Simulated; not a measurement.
## Geometry relaxation, with input and output: CoO (part 4 of 4)

Continued. System: CoO (12 atoms in the cell). Method: DFT PBE, scalar-relativistic, plane waves, PAW, spin-polarised; cutoff 420 eV, 1×1×8 k-mesh, Gaussian smearing of 0.05 eV, collinear spins. The structure derives from an entry of the Crystallography Open Database. It belongs to a series of runs on one base structure; here: wire along [1 1 1], 12 atoms a period.

Geometry of the input (Å; fractional positions):
```
11.6000  0.0000  0.0000
0.0000  12.3000  0.0000
0.0000  0.0000  7.3583
Co 0.6121  0.5000  0.0000
O  0.4626  0.5000  0.8333
Co 0.4626  0.5000  0.3333
O  0.6121  0.5000  0.5000
Co 0.3879  0.3779  0.0000
Co 0.5374  0.6221  0.6667
O  0.5374  0.3779  0.1667
O  0.3879  0.6221  0.5000
Co 0.3879  0.6221  0.0000
Co 0.5374  0.3779  0.6667
O  0.5374  0.6221  0.1667
O  0.3879  0.3779  0.5000
```

### Trajectory as extended XYZ, continued
```
12
Lattice="11.6000 0.0000 0.0000 0.0000 12.3000 0.0000 0.0000 0.0000 7.3413" Properties=species:S:1:pos:R:3:forces:R:3 step=5 energy=-34145.25389 pressure_GPa=0.17
Co    6.8775    6.1500    0.2243    0.2708   0.0000  -0.0582
O     5.2676    6.1500    6.1598   -0.3059   0.0000  -0.2752
Co    5.5017    6.1500    2.4434   -0.4170   0.0000   0.0821
O     7.1138    6.1500    4.0743   -0.2059   0.0000   0.4692
Co    4.9299    4.8711    0.1499   -0.1030  -0.0193  -0.0792
Co    5.7747    7.3439    4.6177   -0.1409   0.0785  -0.2628
O     6.2601    4.7515    1.3581    0.3704  -0.3910   0.0452
O     4.5879    7.5152    3.3297    0.2024  -0.0743   0.1878
Co    4.9299    7.4289    0.1499   -0.1030   0.0193  -0.0792
Co    5.7747    4.9561    4.6177   -0.1409  -0.0785  -0.2628
O     6.2601    7.5485    1.3581    0.3704   0.3910   0.0452
O     4.5879    4.7848    3.3297    0.2024   0.0743   0.1878
12
Lattice="11.6000 0.0000 0.0000 0.0000 12.3000 0.0000 0.0000 0.0000 7.4208" Properties=species:S:1:pos:R:3:forces:R:3 step=7 energy=-34145.62032 pressure_GPa=-0.17
Co    6.9594    6.1500    0.1537    0.3825   0.0000   0.1387
O     5.0703    6.1500    6.2306   -1.2195   0.0000  -0.0319
Co    5.5107    6.1500    2.3947   -0.1388   0.0000  -0.0168
O     7.0451    6.1500    4.5013   -0.3205   0.0000   0.4996
Co    5.0205    4.8659    0.1753    0.1750   0.3371  -0.1413
Co    5.6102    7.3361    4.6708    0.4259  -0.3490  -0.0067
O     6.4100    4.7404    1.3364   -0.0077   0.1813  -0.0761
O     4.5993    7.4987    3.2558    0.0547   0.0078  -0.0708
Co    5.0205    7.4341    0.1753    0.1750  -0.3371  -0.1413
Co    5.6102    4.9639    4.6708    0.4259   0.3490  -0.0067
O     6.4100    7.5596    1.3364   -0.0077  -0.1813  -0.0761
O     4.5993    4.8013    3.2558    0.0547  -0.0078  -0.0708
12
Lattice="11.6000 0.0000 0.0000 0.0000 12.3000 0.0000 0.0000 0.0000 7.3971" Properties=species:S:1:pos:R:3:forces:R:3 step=9 energy=-34146.64635 pressure_GPa=-0.39
Co    7.0793    6.1500    0.1124    0.3471   0.0000  -0.1687
O     4.7393    6.1500    6.1799   -1.4385   0.0000   0.1489
Co    5.5254    6.1500    2.3153   -0.0193   0.0000  -0.2792
O     7.0319    6.1500    4.8719   -0.3440   0.0000   1.0554
Co    5.0451    4.9120    0.1434    0.2478   0.3935  -0.3661
Co    5.5633    7.3207    4.6906    0.4344  -0.2692   0.0335
O     6.4811    4.7630    1.2675   -0.1560   0.1129  -0.2249
O     4.6554    7.4962    3.1858    0.2013  -0.0188   0.1791
Co    5.0451    7.3880    0.1434    0.2478  -0.3935  -0.3661
Co    5.5633    4.9793    4.6906    0.4344   0.2692   0.0335
O     6.4811    7.5370    1.2675   -0.1560  -0.1129  -0.2249
O     4.6554    4.8038    3.1858    0.2013   0.0188   0.1791
12
Lattice="11.6000 0.0000 0.0000 0.0000 12.3000 0.0000 0.0000 0.0000 7.2865" Properties=species:S:1:pos:R:3:forces:R:3 step=11 energy=-34147.90272 pressure_GPa=-0.32
Co    7.1372    6.1500   -0.0019    0.0571   0.0000  -1.1928
O     4.4250    6.1500    6.0433   -0.4606   0.0000  -0.0968
Co    5.5349    6.1500    2.2221    0.2131   0.0000  -0.0639
O     7.0558    6.1500    5.1824    0.1223   0.0000   1.2637
Co    5.0499    4.9718    0.0668   -0.1678   0.1403  -0.2377
Co    5.5967    7.2834    4.6783    0.0269  -0.2360   0.1830
O     6.4799    4.7774    1.1671   -0.1282   0.0457  -0.1158
O     4.7297    7.4814    3.1523    0.3033  -0.0597   0.2152
Co    5.0499    7.3282    0.0668   -0.1678  -0.1403  -0.2377
Co    5.5967    5.0166    4.6783    0.0269   0.2360   0.1830
O     6.4799    7.5226    1.1671   -0.1282  -0.0457  -0.1158
O     4.7297    4.8186    3.1523    0.3033   0.0597   0.2152
12
Lattice="11.6000 0.0000 0.0000 0.0000 12.3000 0.0000 0.0000 0.0000 7.1829" Properties=species:S:1:pos:R:3:forces:R:3 step=13 energy=-34148.35346 pressure_GPa=0.16
Co    7.0172    6.1500   -0.0740    0.3084   0.0000  -0.2541
O     4.2640    6.1500    5.8153   -0.2505   0.0000   0.2997
Co    5.6122    6.1500    2.1744   -0.1692   0.0000   0.0046
O     7.2203    6.1500    5.2766    0.0247   0.0000   0.1244
Co    4.8619    5.0062   -0.0164    0.0893  -0.3608  -0.0917
Co    5.7146    7.2485    4.7543    0.1005   0.3971   0.0259
O     6.3356    4.7609    1.0286   -0.1006   0.0871   0.1264
O     4.9640    7.5106    3.2003   -0.0459  -0.1485  -0.1479
Co    4.8619    7.2938   -0.0164    0.0893   0.3608  -0.0917
Co    5.7146    5.0515    4.7543    0.1005  -0.3971   0.0259
O     6.3356    7.5391    1.0286   -0.1006  -0.0871   0.1264
O     4.9640    4.7894    3.2003   -0.0459   0.1485  -0.1479
12
Lattice="11.6000 0.0000 0.0000 0.0000 12.3000 0.0000 0.0000 0.0000 7.2615" Properties=species:S:1:pos:R:3:forces:R:3 step=15 energy=-34148.40149 pressure_GPa=-0.09
Co    7.0573    6.1500   -0.0865    0.0910   0.0000   0.0331
O     4.2309    6.1500    5.9268    0.1262   0.0000   0.0915
Co    5.5556    6.1500    2.1929   -0.0112   0.0000   0.1274
O     7.2325    6.1500    5.3447   -0.0302   0.0000  -0.0070
Co    4.9056    4.9869   -0.0554   -0.0306  -0.1424  -0.1259
Co    5.7564    7.2695    4.7835   -0.1808  -0.1478  -0.0813
O     6.3197    4.7919    1.0633   -0.0765   0.0408   0.0008
O     4.9129    7.4765    3.2529    0.2000  -0.0033   0.0840
Co    4.9056    7.3131   -0.0554   -0.0306   0.1424  -0.1259
Co    5.7564    5.0305    4.7835   -0.1808   0.1478  -0.0813
O     6.3197    7.5081    1.0633   -0.0765  -0.0408   0.0008
O     4.9129    4.8235    3.2529    0.2000   0.0033   0.0840
12
Lattice="11.6000 0.0000 0.0000 0.0000 12.3000 0.0000 0.0000 0.0000 7.2719" Properties=species:S:1:pos:R:3:forces:R:3 step=17 energy=-34148.41979 pressure_GPa=0.01
Co    7.0723    6.1500   -0.0648   -0.0351   0.0000  -0.0654
O     4.2026    6.1500    5.9356   -0.0001   0.0000   0.0327
Co    5.5748    6.1500    2.1984   -0.1428   0.0000   0.1381
O     7.2275    6.1500    5.3741    0.0140   0.0000  -0.0211
Co    4.9137    4.9723   -0.1029   -0.0653  -0.0943  -0.0530
Co    5.7388    7.2607    4.8174    0.0111  -0.0227  -0.0152
O     6.2859    4.7854    1.0558    0.0769   0.0887   0.0325
O     4.9558    7.4812    3.2638    0.0592  -0.0049  -0.0065
Co    4.9137    7.3277   -0.1029   -0.0653   0.0943  -0.0530
Co    5.7388    5.0393    4.8174    0.0111   0.0227  -0.0152
O     6.2859    7.5146    1.0558    0.0769  -0.0887   0.0325
O     4.9558    4.8188    3.2638    0.0592   0.0049  -0.0065
12
Lattice="11.6000 0.0000 0.0000 0.0000 12.3000 0.0000 0.0000 0.0000 7.4341" Properties=species:S:1:pos:R:3:forces:R:3 step=20 energy=-34148.30045 pressure_GPa=-0.08 accepted=F
Co    7.0381    6.1500   -0.0981   -0.3165   0.0000   0.4869
O     4.0088    6.1500    6.1242    0.1033   0.0000   0.1194
Co    5.5190    6.1500    2.3288    0.3431   0.0000  -0.0998
O     7.3506    6.1500    5.5203   -0.1168   0.0000   0.2202
Co    4.9314    4.9064   -0.3360   -0.1067   0.6724   0.7528
Co    5.8533    7.2450    4.9892    0.4340   0.2115  -0.5379
O     6.1209    4.8715    1.0785   -0.1516  -0.2763  -0.5735
O     5.0690    7.4845    3.4379   -0.1823   0.0173  -0.0048
Co    4.9314    7.3936   -0.3360   -0.1067  -0.6724   0.7528
Co    5.8533    5.0550    4.9892    0.4340  -0.2115  -0.5379
O     6.1209    7.4285    1.0785   -0.1516   0.2763  -0.5735
O     5.0690    4.8155    3.4379   -0.1823  -0.0173  -0.0048
12
Lattice="11.6000 0.0000 0.0000 0.0000 12.3000 0.0000 0.0000 0.0000 7.3528" Properties=species:S:1:pos:R:3:forces:R:3 step=22 energy=-34148.44818 pressure_GPa=-0.01
Co    7.0378    6.1500   -0.0828   -0.0182   0.0000   0.0946
O     4.0994    6.1500    6.0389   -0.1312   0.0000   0.0907
Co    5.5473    6.1500    2.2658    0.1811   0.0000   0.0349
O     7.3012    6.1500    5.4496   -0.0588   0.0000   0.0414
Co    4.9030    4.9457   -0.2035    0.1111   0.0967  -0.0496
Co    5.8207    7.2557    4.8885    0.1278  -0.0210  -0.0057
O     6.1994    4.8272    1.0606   -0.1180  -0.0827  -0.0581
O     5.0168    7.4840    3.3499   -0.1075   0.0239  -0.0173
Co    4.9030    7.3543   -0.2035    0.1111  -0.0967  -0.0496
Co    5.8207    5.0443    4.8885    0.1278   0.0210  -0.0057
O     6.1994    7.4728    1.0606   -0.1180   0.0827  -0.0581
O     5.0168    4.8160    3.3499   -0.1075  -0.0239  -0.0173
12
Lattice="11.6000 0.0000 0.0000 0.0000 12.3000 0.0000 0.0000 0.0000 7.4081" Properties=species:S:1:pos:R:3:forces:R:3 step=24 energy=-34148.51816 pressure_GPa=-0.04
Co    7.0044    6.1500   -0.0822   -0.1060   0.0000   0.1788
O     3.9734    6.1500    6.1286   -0.1954   0.0000   0.2394
Co    5.5309    6.1500    2.3182    0.3357   0.0000  -0.1874
O     7.3831    6.1500    5.5188   -0.0136   0.0000   0.0566
Co    4.8783    4.9381   -0.2915    0.0359   0.3497   0.0694
Co    5.9322    7.2549    4.9246    0.3195   0.0258  -0.1152
O     6.1043    4.8539    1.0531   -0.1791  -0.1528  -0.1920
O     5.0722    7.4802    3.4230   -0.1868   0.0370   0.0939
Co    4.8783    7.3619   -0.2915    0.0359  -0.3497   0.0694
Co    5.9322    5.0451    4.9246    0.3195  -0.0258  -0.1152
O     6.1043    7.4461    1.0531   -0.1791   0.1528  -0.1920
O     5.0722    4.8198    3.4230   -0.1868  -0.0370   0.0939
12
Lattice="11.6000 0.0000 0.0000 0.0000 12.3000 0.0000 0.0000 0.0000 7.4067" Properties=species:S:1:pos:R:3:forces:R:3 step=26 energy=-34148.84549 pressure_GPa=-0.18
Co    6.9254    6.1500   -0.1094   -0.2119   0.0000  -0.0426
O     3.6759    6.1500    6.2662   -0.0347   0.0000   0.3559
Co    5.5270    6.1500    2.3384    0.3382   0.0000  -0.5135
O     7.5571    6.1500    5.5567    0.1362   0.0000   0.2923
Co    4.7919    4.9476   -0.4009   -0.0056   0.5780  -0.1754
Co    6.1421    7.2569    4.9273    0.1629   0.1446   0.0420
O     5.9689    4.8713    0.9988   -0.1338  -0.1733  -0.0222
O     5.1872    7.4719    3.4967   -0.1374  -0.0095   0.1096
Co    4.7919    7.3524   -0.4009   -0.0056  -0.5780  -0.1754
Co    6.1421    5.0431    4.9273    0.1629  -0.1446   0.0420
O     5.9689    7.4287    0.9988   -0.1338   0.1733  -0.0222
O     5.1872    4.8281    3.4967   -0.1374   0.0095   0.1096
12
Lattice="11.6000 0.0000 0.0000 0.0000 12.3000 0.0000 0.0000 0.0000 7.1304" Properties=species:S:1:pos:R:3:forces:R:3 step=28 energy=-34148.98296 pressure_GPa=0.23 accepted=F
Co    6.8163    6.1500   -0.0093    0.6961   0.0000  -0.8449
O     3.4942    6.1500    6.1384   -0.6966   0.0000  -0.4944
Co    5.5185    6.1500    2.2341   -0.2598   0.0000   0.0343
O     7.7305    6.1500    5.4870   -0.5502   0.0000  -0.0131
Co    4.7400    4.9688   -0.5585    0.1504   0.0572   0.0605
Co    6.3422    7.2607    4.7338    0.3106  -0.0059   0.4470
O     5.8081    4.8457    0.9241    0.0283  -0.3615   0.1837
O     5.2629    7.4772    3.4247   -0.0842   0.1433  -0.0324
Co    4.7400    7.3312   -0.5585    0.1504  -0.0572   0.0605
Co    6.3422    5.0393    4.7338    0.3106   0.0059   0.4470
O     5.8081    7.4543    0.9241    0.0283   0.3615   0.1837
O     5.2629    4.8228    3.4247   -0.0842  -0.1433  -0.0324
12
Lattice="11.6000 0.0000 0.0000 0.0000 12.3000 0.0000 0.0000 0.0000 7.1632" Properties=species:S:1:pos:R:3:forces:R:3 step=30 energy=-34149.06931 pressure_GPa=0.04
Co    6.8534    6.1500   -0.0522    0.0165   0.0000  -0.0459
O     3.4946    6.1500    6.0382   -0.0415   0.0000   0.0212
Co    5.4931    6.1500    2.2561    0.0378   0.0000  -0.0556
O     7.7221    6.1500    5.4835   -0.0115   0.0000   0.0642
Co    4.7325    5.0009   -0.5314   -0.0151  -0.0834  -0.0985
Co    6.3396    7.2693    4.7894    0.0088   0.0154   0.0709
O     5.8131    4.8467    0.9374    0.0126  -0.0220   0.0696
O     5.2661    7.4793    3.4621   -0.0069   0.0145  -0.0340
Co    4.7325    7.2991   -0.5314   -0.0151   0.0834  -0.0985
Co    6.3396    5.0307    4.7894    0.0088  -0.0154   0.0709
O     5.8131    7.4533    0.9374    0.0126   0.0220   0.0696
O     5.2661    4.8208    3.4621   -0.0069  -0.0145  -0.0340
12
Lattice="11.6000 0.0000 0.0000 0.0000 12.3000 0.0000 0.0000 0.0000 7.1786" Properties=species:S:1:pos:R:3:forces:R:3 step=32 energy=-34149.07451 pressure_GPa=0.02
Co    6.8157    6.1500   -0.0344   -0.0216   0.0000   0.0060
O     3.4762    6.1500    6.0138   -0.0052   0.0000  -0.0238
Co    5.5009    6.1500    2.2592   -0.0224   0.0000  -0.0120
O     7.7381    6.1500    5.5529    0.0006   0.0000   0.0060
Co    4.7130    4.9969   -0.5722    0.0026   0.0006   0.0005
Co    6.3722    7.2702    4.8235    0.0360   0.0004   0.0478
O     5.7531    4.8454    0.9330    0.0184  -0.0021  -0.0028
O     5.3290    7.4800    3.4736   -0.0326   0.0158  -0.0336
Co    4.7130    7.3031   -0.5722    0.0026  -0.0006   0.0005
Co    6.3722    5.0298    4.8235    0.0360  -0.0004   0.0478
O     5.7531    7.4546    0.9330    0.0184   0.0021  -0.0028
O     5.3290    4.8200    3.4736   -0.0326  -0.0158  -0.0336
12
Lattice="11.6000 0.0000 0.0000 0.0000 12.3000 0.0000 0.0000 0.0000 7.1866" Properties=species:S:1:pos:R:3:forces:R:3 step=34 energy=-34149.06286 pressure_GPa=-0.01
Co    6.8070    6.1500   -0.0289    0.0053   0.0000  -0.0007
O     3.4838    6.1500    5.9995   -0.0056   0.0000  -0.0058
Co    5.4963    6.1500    2.2618   -0.0089   0.0000   0.0179
O     7.7400    6.1500    5.5718   -0.0169   0.0000   0.0023
Co    4.7127    4.9964   -0.5784   -0.0135   0.0035   0.0013
Co    6.3776    7.2706    4.8343    0.0087  -0.0049  -0.0038
O     5.7420    4.8449    0.9346    0.0113  -0.0011  -0.0072
O     5.3371    7.4803    3.4785    0.0066  -0.0079   0.0028
Co    4.7127    7.3036   -0.5784   -0.0135  -0.0035   0.0013
Co    6.3776    5.0294    4.8343    0.0087   0.0049  -0.0038
O     5.7420    7.4551    0.9346    0.0113   0.0011  -0.0072
O     5.3371    4.8197    3.4785    0.0066   0.0079   0.0028
```

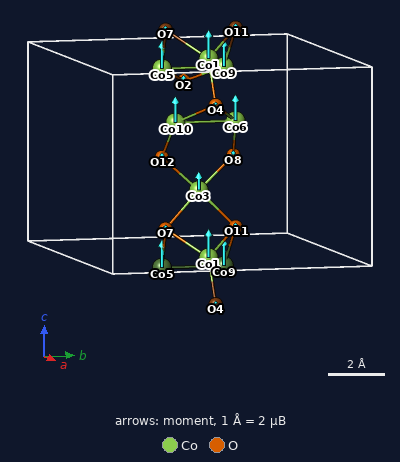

*Magnetic moments of the sites as teal arrows (ball-and-stick view of the cell of the calculation, with the vacuum cut short, seen slightly off an axis; neighbours outside the cell are drawn fainter; atoms are numbered from 1 in the order of the input); small moments hardly show. The run is collinear, so the axis drawn is arbitrary.*

Site moments: Co1 (2.15 μB); Co5, Co9 (2.10 μB); Co6, Co10 (1.99 μB); Co3 (1.45 μB); O2 (0.46 μB); O8, O12 (0.37 μB); O7, O11 (0.33 μB), among others. They are counted near the atoms and needn't add up to the moment of the cell.

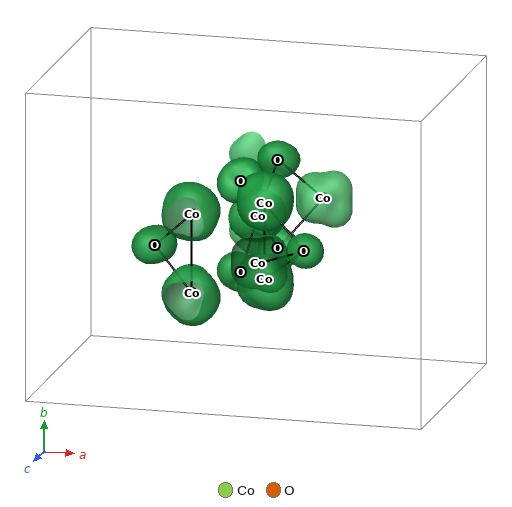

*Isosurfaces of the spin density at +0.15 (green) and −0.15 e/Å³ (red), seen from the side, at a tilt. Sticks mark near contacts.*

The cell of the calculation (12 atoms) carries 16.0 μB net. Only one sign reaches the isovalue. The plotted fields are those of the smooth pseudo-waves, so they aren't physical inside the PAW spheres.

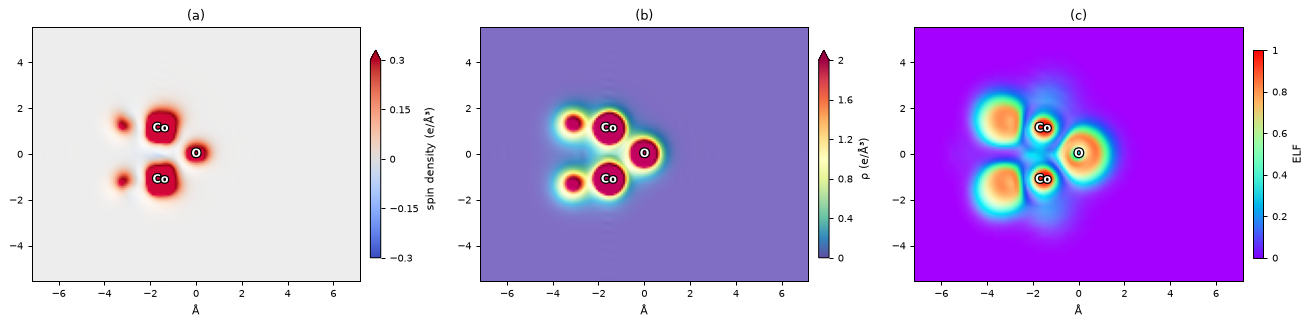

*(a) spin density (up minus down); (b) valence electron density; (c) ELF on the (101̄) plane of the calculation cell, a cut from vacuum to vacuum.*

The section cuts through O and Co sites. Co–Co (2.24 Å): the density is about 0.44 e/Å³ at the midpoint; the ELF is about 0.25 at the midpoint. Co–O (1.91 Å): ρ is about 0.75 e/Å³ halfway; the ELF is about 0.20 at the midpoint. The density dies away to nearly zero in the vacuum. The strong features right at Co lie inside the PAW spheres (semicore, d or f shells) and say nothing about bonding. The cell of the calculation (12 atoms) carries 16.0 μB net.

### Results in brief

| quantity | value |
| --- | --- |
| outcome | converged |
| electrons treated | 138 |
| free energy | −34149.0629 eV |
| Fermi energy | −3.113 eV |
| gap on the k-point mesh | 0.20 eV |
| net moment of the cell | 16.00 μB |
| integrated absolute moment | 16.44 μB |
| final volume | 1025.39 Å³ |
| largest force (length of the vector) at the end | 0.020 eV/Å |
| hardware | 4 threads of Intel Xeon (Sapphire Rapids), 16 GiB of memory available, shared host |
| wall time | 22 min (CPU time 82 min) |
| peak memory | 3.4 GiB |

### Notes

Warnings of the run: the exchange-correlation potential is rough where the density is thin. Semilocal DFT without U tends to delocalise the d electrons of such compounds and to underestimate the gap.
